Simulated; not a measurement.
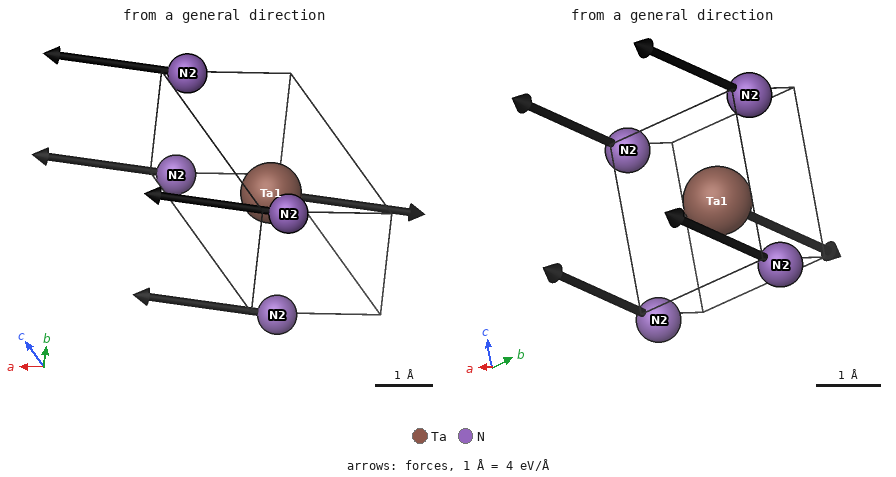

View from two general directions, drawn as a spheres-only model. Lines trace the edges of the simulation cell. The arrows are the computed forces on the atoms.

System: TaN. Theory: DFT PBE, scalar-relativistic, plane waves, PAW. Numerical settings: a plane-wave cutoff of 420 eV, an 18×18×18 grid in reciprocal space, Gaussian smearing of 0.02 eV, no spin polarisation.

Q: Judging by the arrows, is the geometry relaxed?

A: No. The atoms still feel forces of up to about 9.2 eV/Å, far above a usual threshold of 0.01 to 0.03 eV/Å.

Q: Where does the largest force act?

A: Ta1 and N2, about 9.2 eV/Å.

Provenance: a structure as deposited in the Crystallography Open Database. The cell was then strained or its atoms displaced on purpose. The program was used for an electronic-structure calculation on it.

Cost: the PBE single point behind this (2 atoms in its input) took 96 s on one thread of Intel Xeon at 2.5 GHz (Skylake/Cascade Lake), with a peak memory of 0.8 GiB. The host was shared, and the program was a development build.
